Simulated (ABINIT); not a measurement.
Positron calculation, with input and output: HfBe2 (part 2 of 2)

Continued. System: HfBe2 (3 atoms in the cell). Method: Kohn-Sham DFT of a periodic cell, PBE, JTH PAW PBE v2.0, no spin polarisation (ABINIT 10.8.3); cutoff 435.38 eV, 6×6×6 k-mesh, cold smearing of 0.1 eV. The structure derives from a Materials Project entry.

Geometry of the input (Å; fractional positions):
```
3.7795  0.0000  0.0000
-1.8898  3.2731  0.0000
0.0000  0.0000  3.1700
Hf 0.0000  0.0000  0.0000
Be 0.6667  0.3333  0.5000
Be 0.3333  0.6667  0.5000
```

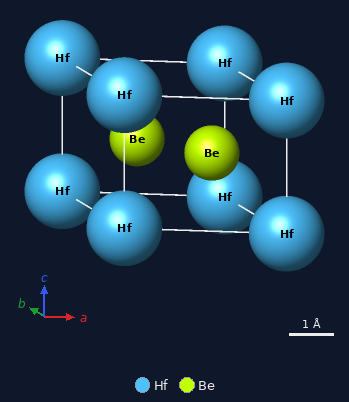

Fig. 1: The structure as given in the input (spheres-only view of the cell of the calculation, seen slightly off an axis).

**What the program printed, continued**
```
 cartesian forces (eV/Angstrom) at end:
    1     -0.00000000000000    -0.00000000000000    -0.00000000000000
    2      0.00000000000000    -0.00000000000000    -0.00000000000000
    3     -0.00000000000000     0.00000000000000    -0.00000000000000
 frms,max,avg= 9.0161233E-27 1.9027582E-26   0.000E+00  0.000E+00  0.000E+00 e/A
 length scales=  1.889726125908  1.889726125908  1.889726125908 bohr
              =  1.000000000000  1.000000000000  1.000000000000 angstroms
 Fermi (or HOMO) energy (hartree) =   0.02664   Average Vxc (hartree)=  -0.40612
 Eigenvalues (hartree) for nkpt=  28  k points:
 kpt#   1, nband= 14, wtk=  0.00463, kpt=  0.0000  0.0000  0.0000 (reduced coord)
  -3.58778   -3.58705   -2.21912   -1.06679   -1.06679   -1.05628   -0.26315   -0.00530
  -0.00530    0.01730    0.17250    0.20160    0.20160    0.24089
      occupation numbers for kpt#   1
   2.00000    2.00000    2.00000    2.00000    2.00000    2.00000    2.00000    2.00000
   2.00000    2.00490    0.00000    0.00000    0.00000    0.00000
 prteigrs : prtvol=0 or 1, do not print more k-points.

--- !EnergyTerms
iteration_state     : {dtset: 1, }
comment             : Components of total free energy in Hartree
kinetic             :  9.21965204714108E+00
hartree             :  8.84313880616996E+00
xc                  : -1.07030808323080E+01
Ewald energy        : -5.05899070868658E+01
psp_core            :  7.62148198148615E+00
local_psp           : -1.05700130459131E+01
PAW spherical_terms : -3.34122045792809E+01
internal            : -7.95909327095707E+01
'-kT*entropy'       :  1.44676373035835E-04
total_energy        : -7.95907880331976E+01
total_energy_eV     : -2.16577567479334E+03
...

--- !EnergyTermsDC
iteration_state     : {dtset: 1, }
comment             : '"Double-counting" decomposition of free energy'
band_energy         : -2.56646473767123E+01
Ewald energy        : -5.05899070868658E+01
psp_core            :  7.62148198148615E+00
xc_dc               : -1.34530991965850E+01
PAW spherical_terms :  2.49524018229507E+00
internal            : -7.95909314963819E+01
'-kT*entropy'       :  1.44676373035835E-04
total_energy_dc     : -7.95907868200089E+01
total_energy_dc_eV  : -2.16577564178080E+03
...

--- !EnergyTermsWithPAWCore
iteration_state     : {dtset: 1, }
comment             : 'Components of total free energy, including PAW core contributions'
Total energy        : -1.51080414582927E+04
Total energy DC     : -1.51080414570795E+04
Total energy (eV)   : -4.11110751541897E+05
Total energy DC (eV): -4.11110751508884E+05
...

 Cartesian components of stress tensor (hartree/bohr^3)
  sigma(1 1)=  5.30824709E-05  sigma(3 2)=  0.00000000E+00
  sigma(2 2)=  5.30824715E-05  sigma(3 1)=  0.00000000E+00
  sigma(3 3)=  9.75128719E-05  sigma(2 1)= -4.40758627E-13

-Cartesian components of stress tensor (GPa)         [Pressure= -1.9975E+00 GPa]
- sigma(1 1)=  1.56174021E+00  sigma(3 2)=  0.00000000E+00
- sigma(2 2)=  1.56174023E+00  sigma(3 1)=  0.00000000E+00
- sigma(3 3)=  2.86892774E+00  sigma(2 1)= -1.29675665E-08

================================================================================
== DATASET  2 ==================================================================

--- !DatasetInfo
iteration_state: {dtset: 2, }
dimensions: {natom: 3, nkpt: 1, mband: 1, nsppol: 1, nspinor: 1, nspden: 1, mpw: 420, }
cutoff_energies: {ecut:  16.0, pawecutdg:  32.0, }
electrons: {nelect:   1.00000000E+00, charge:   0.00000000E+00, occopt:   2.00000000E+00, tsmear:   1.00000000E-02, }
meta: {optdriver: 0, ionmov: 0, optcell: 0, iscf: 17, paral_kgb: 0, }
...

 mkfilename : getden/=0, take file _DEN from output of DATASET   1.

 Exchange-correlation functional for the present dataset will be:
  GGA: Perdew-Burke-Ernzerhof functional - ixc=11
  J.P.Perdew, K.Burke, M.Ernzerhof, PRL 77, 3865 (1996)

 Real(R)+Recip(G) space primitive vectors, cartesian coordinates (Bohr,Bohr^-1):
 R(1)=  7.1422224  0.0000000  0.0000000  G(1)=  0.1400124  0.0808362  0.0000000
 R(2)= -3.5711112  6.1853460  0.0000000  G(2)=  0.0000000  0.1616724  0.0000000
 R(3)=  0.0000000  0.0000000  5.9903528  G(3)=  0.0000000  0.0000000  0.1669351
 Unit cell volume ucvol=  2.6463652E+02 bohr^3
 Angles (23,13,12)=  9.00000000E+01  9.00000000E+01  1.20000000E+02 degrees

 Coarse grid specifications (used for wave-functions):

 getcut: wavevector=  0.0000  0.0000  0.0000  ngfft=  27  27  24
         ecut(hartree)=     16.000   => boxcut(ratio)=   2.02368

 Fine grid specifications (used for densities):

 getcut: wavevector=  0.0000  0.0000  0.0000  ngfft=  40  40  32
         ecut(hartree)=     32.000   => boxcut(ratio)=   2.09777

--- Pseudopotential description ------------------------------------------------
- pspini: atom type   1  psp file is ./Hf.GGA_PBE-JTH.xml
 Pseudopotential format is: paw10
 basis_size (lnmax)=  6 (lmn_size= 18), orbitals=   0   0   1   1   2   2
 Spheres core radius: rc_sph= 2.41119446
 Shapefunction is SIN type: shapef(r)=[sin(pi*r/rshp)/(pi*r/rshp)]**2
 Radius for shape functions =  2.41119446
 Compensation charge density is not taken into account in XC energy/potential

- pspini: atom type   2  psp file is ./Be.GGA_PBE-JTH.xml
 Pseudopotential format is: paw10
 basis_size (lnmax)=  4 (lmn_size=  8), orbitals=   0   0   1   1
 Spheres core radius: rc_sph= 1.60727588
 Shapefunction is SIN type: shapef(r)=[sin(pi*r/rshp)/(pi*r/rshp)]**2
 Radius for shape functions =  1.40108027
 Compensation charge density is not taken into account in XC energy/potential

--------------------------------------------------------------------------------

================================================================================

--- !BeginCycle
iteration_state: {dtset: 2, }
solver: {iscf: 17, nstep: 80, nline: 4, wfoptalg: 10, }
tolerances: {toldfe: 1.00E-09, }
...

     iter   Etot(hartree)      deltaE(h)  residm     nres2
 ETOT  1  -79.094218872362    -7.909E+01 3.736E+00 2.506E-01
 ETOT  2  -79.528207670372    -4.340E-01 1.079E+00 2.368E-01
 ETOT  3  -79.716128105389    -1.879E-01 4.128E+00 3.670E-02
 ETOT  4  -79.783236515260    -6.711E-02 2.131E-01 2.330E-02
 ETOT  5  -79.808526672415    -2.529E-02 6.312E-01 5.636E-02
 ETOT  6  -79.815112392551    -6.586E-03 1.681E-02 8.800E-02
 ETOT  7  -79.817484160167    -2.372E-03 3.508E-02 6.355E-03
 ETOT  8  -79.818966094311    -1.482E-03 5.105E-02 7.077E-03
 ETOT  9  -79.819710866950    -7.448E-04 9.013E-03 1.521E-03
 ETOT 10  -79.820354148096    -6.433E-04 7.309E-03 2.317E-03
 ETOT 11  -79.820815346148    -4.612E-04 2.770E-02 1.206E-03
 ETOT 12  -79.821945452755    -1.130E-03 7.021E-03 7.231E-03
 ETOT 13  -79.822022691773    -7.724E-05 2.983E-05 7.301E-03
 ETOT 14  -79.822026105336    -3.414E-06 8.419E-05 8.296E-03
 ETOT 15  -79.822027722584    -1.617E-06 2.441E-05 7.745E-03
 ETOT 16  -79.822029008882    -1.286E-06 2.480E-05 7.462E-03
 ETOT 17  -79.822033366788    -4.358E-06 9.597E-06 5.336E-03
 ETOT 18  -79.822030164635     3.202E-06 7.040E-06 3.953E-03
 ETOT 19  -79.822030363092    -1.985E-07 5.365E-06 4.688E-03
 ETOT 20  -79.822030401419    -3.833E-08 3.540E-06 4.603E-05
 ETOT 21  -79.822030484829    -8.341E-08 3.088E-06 4.790E-06
 ETOT 22  -79.822030584801    -9.997E-08 2.040E-06 2.938E-06
 ETOT 23  -79.822030660506    -7.570E-08 1.788E-06 8.278E-10
 ETOT 24  -79.822030717789    -5.728E-08 1.169E-06 6.880E-09
 ETOT 25  -79.822030761201    -4.341E-08 1.035E-06 1.761E-08
 ETOT 26  -79.822030794052    -3.285E-08 6.710E-07 1.400E-08
 ETOT 27  -79.822030818962    -2.491E-08 5.981E-07 6.028E-08
 ETOT 28  -79.822030837822    -1.886E-08 3.855E-07 1.371E-07
 ETOT 29  -79.822030852132    -1.431E-08 3.458E-07 1.326E-07
 ETOT 30  -79.822030862974    -1.084E-08 2.218E-07 1.373E-07
 ETOT 31  -79.822030871205    -8.231E-09 2.000E-07 1.666E-07
 ETOT 32  -79.822030877446    -6.241E-09 1.278E-07 2.113E-07
 ETOT 33  -79.822030882188    -4.741E-09 1.157E-07 3.755E-09
 ETOT 34  -79.822030885786    -3.598E-09 7.370E-08 1.014E-07
 ETOT 35  -79.822030888521    -2.735E-09 6.695E-08 2.500E-08
 ETOT 36  -79.822030890598    -2.077E-09 4.256E-08 2.739E-08
 ETOT 37  -79.822030892177    -1.579E-09 3.877E-08 2.817E-08
 ETOT 38  -79.822030893377    -1.200E-09 2.460E-08 1.540E-08
 ETOT 39  -79.822030894290    -9.128E-10 2.246E-08 1.132E-08
 ETOT 40  -79.822030894984    -6.940E-10 1.423E-08 2.052E-09

 At SCF step   40, etot is converged :
  for the second time, diff in etot=  6.940E-10 < toldfe=  1.000E-09

--- !ResultsGS
iteration_state: {dtset: 2, }
comment   : Summary of ground state results
lattice_vectors:
- [  7.1422224,   0.0000000,   0.0000000, ]
- [ -3.5711112,   6.1853460,   0.0000000, ]
- [  0.0000000,   0.0000000,   5.9903528, ]
lattice_lengths: [   7.14222,    7.14222,    5.99035, ]
lattice_angles: [ 90.000,  90.000, 120.000, ] # degrees, (23, 13, 12)
lattice_volume:   2.6463652E+02
convergence: {deltae: -6.940E-10, res2:  2.052E-09, residm:  1.423E-08, diffor:  0.000E+00, }
etotal    :  -7.98220309E+01
entropy   :   0.00000000E+00
fermie    :  -2.31244075E-01
cartesian_stress_tensor: null
pressure_GPa: null
xred      :
- [  0.0000E+00,   0.0000E+00,   0.0000E+00, Hf]
- [  6.6667E-01,   3.3333E-01,   5.0000E-01, Be]
- [  3.3333E-01,   6.6667E-01,   5.0000E-01, Be]
cartesian_forces: null
force_length_stats: {min: null, max: null, mean: null, }
...

 Integrated electronic density in atomic spheres:
 ------------------------------------------------
 Atom  Sphere_radius  Integrated_density
    1        2.41119          0.13298185
    2        1.60728          0.04063610
    3        1.60728          0.04063610

--------------------------------------------------------------------------------
 Results for electron-positron annihilation:

 # Zero-positron density limit of Arponen and Pajanne fitted by Sterne & Kaiser
   Ref.: P.A. Sterne and J.H. Kaiser, Phys. Rev. B 43, 13892 (1991)
 # Enhancement factor of Sterne & Kaiser
   Ref.: P.A. Sterne and J.H. Kaiser, Phys. Rev. B 43, 13892 (1991)

 Positron lifetime                         (ps)   =  1.22744267E+02
 Positron lifetime with IPM for core elec. (ps)   =  1.29859985E+02
 Annihilation rate                         (ns-1) =  8.14702000E+00
 Annihilation rate with IPM for core elec. (ns-1) =  7.70060153E+00

 Annihilation rate core/valence decomposition:
   Core    contribution to ann.rate          (ns-1) =  1.46190963E+00
   Valence contribution to ann.rate          (ns-1) =  6.68511037E+00
   Core    contribution to ann.rate with IPM (ns-1) =  8.75317293E-01
   Valence contribution to ann.rate with IPM (ns-1) =  6.82528424E+00

 Annihilation rate PAW decomposition:
   Plane-wave contribution to ann.rate          (ns-1) =  8.08530099E+00
   Plane-wave valence contribution to ann.rate  (ns-1) =  6.60250667E+00
   On-site core contribution to ann.rate        (ns-1) = -2.08846819E-02
   On-site valence contribution to ann.rate     (ns-1) =  8.26036937E-02
   Plane-wave contribution to ann.rate with IPM (ns-1) =  7.62973872E+00
   Plane-wave core contrb. to ann.rate with IPM (ns-1) =  8.84200804E-01

      (*) IPM=Independent particle Model

================================================================================

 ----iterations are completed or convergence reached----

 Mean square residual over all n,k,spin=   14.229E-09; max=  14.229E-09
 reduced coordinates (array xred) for    3 atoms
       0.000000000000      0.000000000000      0.000000000000
       0.666666666667      0.333333333333      0.500000000000
       0.333333333333      0.666666666667      0.500000000000
 rms dE/dt=  0.0000E+00; max dE/dt=  0.0000E+00; dE/dt below (all hartree)
    1       0.000000000000      0.000000000000      0.000000000000
    2       0.000000000000      0.000000000000      0.000000000000
    3       0.000000000000      0.000000000000      0.000000000000

 cartesian coordinates (angstrom) at end:
    1      0.00000000000000     0.00000000000000     0.00000000000000
    2      1.88975066606667     1.09104805573333     1.58497910000000
    3      0.00000000003333     2.18209611146667     1.58497910000000
 length scales=  1.889726125908  1.889726125908  1.889726125908 bohr
              =  1.000000000000  1.000000000000  1.000000000000 angstroms
 Fermi (or HOMO) energy (hartree) =  -0.23124   Average Vxc (hartree)=  -0.34462
 Eigenvalues (hartree) for nkpt=   1  k points:
 kpt#   1, nband=  1, wtk=  1.00000, kpt=  0.0000  0.0000  0.0000 (reduced coord)
  -0.23124

--- !EnergyTerms
iteration_state     : {dtset: 2, }
comment             : Components of total free energy in Hartree
kinetic             :  1.19375219471508E-01
local_psp           : -2.22493549862863E-01
PAW spherical_terms :  9.43771629970409E-03
positronic          : -9.36806140916513E-02
electronic          : -7.95907868200089E+01
electron_positron_interaction: -1.37543298301056E-01
total_energy        : -7.98220107324016E+01
total_energy_eV     : -2.17206756497022E+03
...

--- !EnergyTermsDC
iteration_state     : {dtset: 2, }
comment             : '"Double-counting" decomposition of free energy'
band_energy         : -2.31244074975545E-01
PAW spherical_terms :  0.00000000000000E+00
electron_positron_dc:  1.37543298301534E-01
positronic          : -9.37007766740106E-02
electronic          : -7.95907868200089E+01
electron_positron_interaction: -1.37543298301056E-01
total_energy_dc     : -7.98220308949839E+01
total_energy_dc_eV  : -2.17206811362204E+03
...

== END DATASET(S) ==============================================================
================================================================================

 -outvars: echo values of variables after computation  --------
            acell      1.8897261259E+00  1.8897261259E+00  1.8897261259E+00 Bohr
           etotal1    -7.9590786820E+01
           etotal2    -7.9822030895E+01
            fcart1    -0.0000000000E+00 -0.0000000000E+00 -0.0000000000E+00
                       3.7700383277E-29 -3.7002754938E-28 -0.0000000000E+00
                      -3.7700383277E-29  3.7002754938E-28 -0.0000000000E+00
            fcart2     9.9999999999E+99  9.9999999999E+99  9.9999999999E+99
                       9.9999999999E+99  9.9999999999E+99  9.9999999999E+99
                       9.9999999999E+99  9.9999999999E+99  9.9999999999E+99
            rprim      3.7795013321E+00  0.0000000000E+00  0.0000000000E+00
                      -1.8897506660E+00  3.2731441672E+00  0.0000000000E+00
                       0.0000000000E+00  0.0000000000E+00  3.1699582000E+00
           strten1     5.3082470903E-05  5.3082471533E-05  9.7512871948E-05
                       0.0000000000E+00  0.0000000000E+00 -4.4075862731E-13
           strten2     9.9999999999E+99  9.9999999999E+99  9.9999999999E+99
                       9.9999999999E+99  9.9999999999E+99  9.9999999999E+99
           xangst      0.0000000000E+00  0.0000000000E+00  0.0000000000E+00
                       1.8897506661E+00  1.0910480557E+00  1.5849791000E+00
                       3.3333328247E-11  2.1820961115E+00  1.5849791000E+00
             xred      0.0000000000E+00  0.0000000000E+00  0.0000000000E+00
                       6.6666666667E-01  3.3333333333E-01  5.0000000000E-01
                       3.3333333333E-01  6.6666666667E-01  5.0000000000E-01
 Calculation completed.
```

**Results in brief**

```tsv
quantity	value
outcome	converged
space group (tolerance 0.01 Å)	P6/mmm (191)
electrons treated	20
free energy	−2165.7756 eV
positron lifetime (one of the program's estimates)	122.7 ps
Fermi energy	0.725 eV
gap on the k-point mesh	none (metallic)
pressure	−2.00 GPa
largest force (length of the vector)	under 0.001 eV/Å
hardware	1 thread of Intel Xeon @ 2.70GHz, 189 GiB of memory available, shared host
```

Points of doubt noted for this run: cutoff too low for stress; PAW basis incomplete for positron. Spin–orbit coupling is left out, which matters for Hf.
